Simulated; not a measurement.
Field-gradient calculation, with input and output: Si3N4 (part 2 of 2)

The same run, continued: Si3N4 (P6₃/m, 14 atoms in the cell); DFT, PBE, plane waves, PAW, no spin polarisation; cutoff 420 eV, 4×4×9 k-mesh, Fermi–Dirac smearing of 0.02 eV. The structure derives from an entry of the Crystallography Open Database.

Geometry of the input (Å; fractional positions):
```
7.6272  0.0000  0.0000
-3.8136  6.6053  0.0000
0.0000  0.0000  2.9182
Si 0.1842  0.7704  0.2500
Si 0.4138  0.1842  0.7500
Si 0.2296  0.4138  0.2500
Si 0.8158  0.2296  0.7500
Si 0.5862  0.8158  0.2500
Si 0.7704  0.5862  0.7500
N  0.3333  0.6667  0.2500
N  0.6667  0.3333  0.7500
N  0.3399  0.0357  0.2500
N  0.3042  0.3399  0.7500
N  0.9643  0.3042  0.2500
N  0.6601  0.9643  0.7500
N  0.6958  0.6601  0.2500
N  0.0357  0.6958  0.7500
```

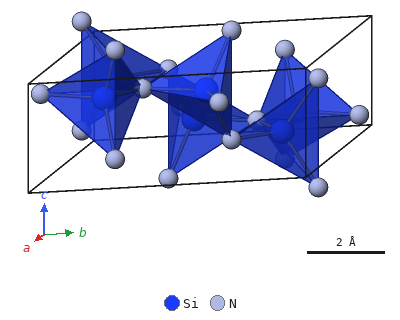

**Figure 1.** The input geometry (polyhedral view of the cell of the calculation, seen slightly off an axis; polyhedra are completed across the faces of the cell).

## What the program printed, continued
```
--- Forces (eV/Å), atoms counted from 1 ---
  atom   1  Si    -2.12568134     0.74897259     0.00000000
  atom   2  Si    -1.71146996    -1.46640775     0.00000000
  atom   3  Si     0.41421138    -2.21538034     0.00000000
  atom   4  Si     2.12568134    -0.74897259     0.00000000
  atom   5  Si     1.71146996     1.46640775     0.00000000
  atom   6  Si    -0.41421138     2.21538034     0.00000000
  atom   7  N      0.00000000    -0.00000000     0.00000000
  atom   8  N     -0.00000000     0.00000000     0.00000000
  atom   9  N     -0.34397152    -0.03303351     0.00000000
  atom  10  N     -0.14337790    -0.31440483     0.00000000
  atom  11  N      0.20059362    -0.28137132     0.00000000
  atom  12  N      0.34397152     0.03303351     0.00000000
  atom  13  N      0.14337790     0.31440483     0.00000000
  atom  14  N     -0.20059362     0.28137132     0.00000000
  max |Σ_I F_I| component: 3.89e-16 eV/Å
--- Stress (GPa, compression-positive) ---
        6.946746       0.000000       0.000000
       -0.000000       6.946746       0.000000
        0.000000       0.000000      -0.615890
  P = ⅓ Tr σ = 4.4259 GPa (44.259 kbar)
--- PAW observables at the nuclei: V_zz in 10²¹ V/m², potentials from the cell's mean, atoms counted from 1 ---
  atom   1  Si V_zz =    -1.811035   η = 0.5215   by run symmetry: allowed
            electrostatic potential = -1359.707140 V   contact ρ = 12804.290010 e/Å³
  atom   2  Si V_zz =    -1.811035   η = 0.5215   by run symmetry: allowed
            electrostatic potential = -1359.707140 V   contact ρ = 12804.290007 e/Å³
  atom   3  Si V_zz =    -1.811035   η = 0.5215   by run symmetry: allowed
            electrostatic potential = -1359.707140 V   contact ρ = 12804.290011 e/Å³
  atom   4  Si V_zz =    -1.811035   η = 0.5215   by run symmetry: allowed
            electrostatic potential = -1359.707140 V   contact ρ = 12804.290010 e/Å³
  atom   5  Si V_zz =    -1.811035   η = 0.5215   by run symmetry: allowed
            electrostatic potential = -1359.707140 V   contact ρ = 12804.290007 e/Å³
  atom   6  Si V_zz =    -1.811035   η = 0.5215   by run symmetry: allowed
            electrostatic potential = -1359.707140 V   contact ρ = 12804.290011 e/Å³
  atom   7  N  V_zz =    -4.218922   η = 0.0000   by run symmetry: allowed   C_q = -2.0851 MHz
            electrostatic potential = -516.285531 V   contact ρ = 1411.702781 e/Å³
  atom   8  N  V_zz =    -4.218922   η = 0.0000   by run symmetry: allowed   C_q = -2.0851 MHz
            electrostatic potential = -516.285531 V   contact ρ = 1411.702781 e/Å³
  atom   9  N  V_zz =    -5.373783   η = 0.0603   by run symmetry: allowed   C_q = -2.6559 MHz
            electrostatic potential = -515.881039 V   contact ρ = 1411.792651 e/Å³
  atom  10  N  V_zz =    -5.373783   η = 0.0603   by run symmetry: allowed   C_q = -2.6559 MHz
            electrostatic potential = -515.881039 V   contact ρ = 1411.792651 e/Å³
  atom  11  N  V_zz =    -5.373783   η = 0.0603   by run symmetry: allowed   C_q = -2.6559 MHz
            electrostatic potential = -515.881039 V   contact ρ = 1411.792651 e/Å³
  atom  12  N  V_zz =    -5.373783   η = 0.0603   by run symmetry: allowed   C_q = -2.6559 MHz
            electrostatic potential = -515.881039 V   contact ρ = 1411.792651 e/Å³
  atom  13  N  V_zz =    -5.373783   η = 0.0603   by run symmetry: allowed   C_q = -2.6559 MHz
            electrostatic potential = -515.881039 V   contact ρ = 1411.792651 e/Å³
  atom  14  N  V_zz =    -5.373783   η = 0.0603   by run symmetry: allowed   C_q = -2.6559 MHz
            electrostatic potential = -515.881039 V   contact ρ = 1411.792651 e/Å³
--- Band table (eV; the first three rows and the last of 20) ---
  k-point 0: bands = ["-10.1055", "-8.6217", "-8.2637", "-8.2637", "-7.6547", "-7.6547", "-6.8853", "-6.0801", "0.0219", "0.0219", "0.3244", "0.4135", "0.4135", "2.1713", "2.1713", "3.4610", "3.8054", "4.2258", "4.2258", "4.6156", "4.6156", "4.8746", "5.0813", "5.0813", "5.4805", "6.7095", "6.7095", "6.8026", "6.8026", "7.1767", "7.4204", "7.9804", "12.5529", "12.9112", "13.1733", "13.1733", "13.2050", "13.2050", "13.9634", "15.7967", "15.9481", "15.9481", "16.7386", "17.7722", "17.7722", "17.8011"]
  k-point 1: bands = ["-9.9647", "-8.5263", "-8.1323", "-8.1323", "-7.5378", "-7.5378", "-6.8272", "-6.0558", "0.0439", "0.0439", "0.4125", "0.4504", "0.4504", "2.2440", "2.2440", "3.1875", "3.4291", "3.8212", "3.8212", "4.0611", "4.0611", "4.6566", "4.9472", "4.9472", "5.0983", "6.6955", "6.6955", "6.8302", "6.8348", "6.8413", "6.8413", "8.1805", "13.4197", "13.4673", "13.6097", "13.6097", "13.9134", "13.9134", "14.2283", "15.8166", "15.8166", "15.8834", "17.1442", "17.1627", "17.1627", "17.3009"]
  k-point 2: bands = ["-9.5592", "-8.2706", "-7.7602", "-7.7602", "-7.2177", "-7.2177", "-6.6807", "-6.0323", "-0.0453", "-0.0453", "0.4142", "0.4142", "0.6453", "1.9955", "2.4062", "2.4062", "2.8928", "2.8928", "2.9051", "3.1957", "3.1957", "4.0842", "4.5871", "4.8122", "4.8122", "5.8535", "6.3344", "6.6631", "6.6631", "6.8288", "6.8288", "8.2312", "13.7719", "13.7719", "14.4355", "14.8624", "14.9888", "14.9888", "15.2699", "15.5686", "15.5686", "16.0248", "16.0891", "16.0891", "16.6937", "17.2124"]
  k-point 19: bands = ["-8.1326", "-7.9958", "-6.9589", "-6.7606", "-6.6428", "-6.4471", "-6.3213", "-6.2704", "-0.9263", "-0.8288", "-0.5851", "-0.2125", "0.2749", "0.5160", "1.2903", "1.6386", "1.8890", "2.2807", "3.0593", "3.2469", "3.3809", "3.5719", "3.6379", "3.9439", "5.1201", "5.2461", "6.3481", "6.4256", "6.7252", "6.8995", "7.1099", "7.3053", "12.8404", "13.0269", "13.5207", "13.8205", "14.2083", "14.5713", "14.7290", "15.0395", "15.2086", "15.3584", "16.0235", "16.1202", "17.0402", "17.1641"]
--- Löwdin populations: 14 sites ---
  site symbol       q [e]
     0     Si      2.5551
     1     Si      2.5551
     2     Si      2.5551
     3     Si      2.5551
     4     Si      2.5551
     5     Si      2.5551
     6      N      6.0049
     7      N      6.0049
     8      N      5.9594
     9      N      5.9594
    10      N      5.9594
    11      N      5.9594
    12      N      5.9594
    13      N      5.9594
  spilling = 0.014120 (of n_electrons = 64.000000)
```

## File populations.tsv
```
# site	symbol	l	j	q
# orbitals = lowdin
# n_electrons = 64.000000
# spilling = 0.014120
0	Si	0_3S	-	0.800735
0	Si	1_3P	-	1.754320
1	Si	0_3S	-	0.800735
1	Si	1_3P	-	1.754320
2	Si	0_3S	-	0.800735
2	Si	1_3P	-	1.754320
3	Si	0_3S	-	0.800735
3	Si	1_3P	-	1.754320
4	Si	0_3S	-	0.800735
4	Si	1_3P	-	1.754320
5	Si	0_3S	-	0.800735
5	Si	1_3P	-	1.754320
6	N	0_2S	-	1.355325
6	N	1_2P	-	4.649547
7	N	0_2S	-	1.355325
7	N	1_2P	-	4.649547
8	N	0_2S	-	1.377911
8	N	1_2P	-	4.581462
9	N	0_2S	-	1.377911
9	N	1_2P	-	4.581462
10	N	0_2S	-	1.377911
10	N	1_2P	-	4.581462
11	N	0_2S	-	1.377911
11	N	1_2P	-	4.581462
12	N	0_2S	-	1.377911
12	N	1_2P	-	4.581462
13	N	0_2S	-	1.377911
13	N	1_2P	-	4.581462
```

## File rho_z.tsv
```
# z_ang	rho[e/angstrom^3]
# format = dft-planar-average/11
# lattice	7.627200000	0.000000000	0.000000000
# lattice	-3.813600000	6.605348960	0.000000000
# lattice	0.000000000	0.000000000	2.918200000
# sites	14
# site	14	-1.533067200	5.088760839	0.729550000
# site	14	2.453670240	1.216705278	2.188650000
# site	14	0.173137440	2.733293400	0.729550000
# site	14	5.346667200	1.516588121	2.188650000
# site	14	1.359929760	5.388643681	0.729550000
# site	14	3.640462560	3.872055560	2.188650000
# site	7	-0.000000000	4.403565973	0.729550000
# site	7	3.813600000	2.201782987	2.188650000
# site	7	2.456339760	0.235810958	0.729550000
# site	7	1.023951600	2.245158111	2.188650000
# site	7	6.194811840	2.009347154	0.729550000
# site	7	1.357260240	6.369538002	2.188650000
# site	7	2.789648400	4.360190848	0.729550000
# site	7	-2.381211840	4.596001806	2.188650000
0.000000	3.432908e-1
0.145910	3.598124e-1
0.291820	4.064647e-1
0.437730	4.656453e-1
0.583640	5.101784e-1
0.729550	5.256616e-1
0.875460	5.101784e-1
1.021370	4.656453e-1
1.167280	4.064647e-1
1.313190	3.598124e-1
1.459100	3.432908e-1
1.605010	3.598124e-1
1.750920	4.064647e-1
1.896830	4.656453e-1
2.042740	5.101784e-1
2.188650	5.256616e-1
2.334560	5.101784e-1
2.480470	4.656453e-1
2.626380	4.064647e-1
2.772290	3.598124e-1
```

## File v_z.tsv
```
# z_ang	v_es[eV]	v_tot[eV]
# format = dft-planar-average/11
# xc	pbe
# density_cutoff_ev	1680
# datasets	Si=:simpson_from_first_knot:soft	N=:simpson_from_first_knot:soft
# lattice	7.627200000	0.000000000	0.000000000
# lattice	-3.813600000	6.605348960	0.000000000
# lattice	0.000000000	0.000000000	2.918200000
# sites	14
# site	14	-1.533067200	5.088760839	0.729550000
# site	14	2.453670240	1.216705278	2.188650000
# site	14	0.173137440	2.733293400	0.729550000
# site	14	5.346667200	1.516588121	2.188650000
# site	14	1.359929760	5.388643681	0.729550000
# site	14	3.640462560	3.872055560	2.188650000
# site	7	-0.000000000	4.403565973	0.729550000
# site	7	3.813600000	2.201782987	2.188650000
# site	7	2.456339760	0.235810958	0.729550000
# site	7	1.023951600	2.245158111	2.188650000
# site	7	6.194811840	2.009347154	0.729550000
# site	7	1.357260240	6.369538002	2.188650000
# site	7	2.789648400	4.360190848	0.729550000
# site	7	-2.381211840	4.596001806	2.188650000
0.000000	5.979929e0	-4.362451e0
0.145910	5.048525e0	-5.359712e0
0.291820	2.961995e0	-7.661196e0
0.437730	6.964765e-1	-1.011401e1
0.583640	-1.020171e0	-1.196835e1
0.729550	-1.647203e0	-1.269487e1
0.875460	-1.020171e0	-1.196835e1
1.021370	6.964765e-1	-1.011401e1
1.167280	2.961995e0	-7.661196e0
1.313190	5.048525e0	-5.359712e0
1.459100	5.979929e0	-4.362451e0
1.605010	5.048525e0	-5.359712e0
1.750920	2.961995e0	-7.661196e0
1.896830	6.964765e-1	-1.011401e1
2.042740	-1.020171e0	-1.196835e1
2.188650	-1.647203e0	-1.269487e1
2.334560	-1.020171e0	-1.196835e1
2.480470	6.964765e-1	-1.011401e1
2.626380	2.961995e0	-7.661196e0
2.772290	5.048525e0	-5.359712e0
```

## Results in brief

| quantity | value |
| --- | --- |
| outcome | converged |
| space group (tolerance 0.01 Å) | P6₃/m (176) |
| electrons treated | 64 |
| free energy | −6901.3459 eV |
| Fermi energy | 10.399 eV |
| gap on the k-point mesh | 4.32 eV |
| pressure | 4.43 GPa |
| field gradient V_zz (10²¹ V/m²) | Si −1.81, Si −1.81, Si −1.81, Si −1.81, Si −1.81, Si −1.81, N −4.22, N −4.22 (the first 8 of 14 sites) |
| largest force (length of the vector) | 2.254 eV/Å |
| hardware | 1 thread of an x86-64 CPU, shared host |
| wall time | 20 s |
| peak memory | 0.58 GiB |

## Notes

Settings noted for this run: scf.eigensolver.kind = "davidson".

Hardware used: one thread of Arm Neoverse V1. The machine was shared with other jobs. The program was a development build.
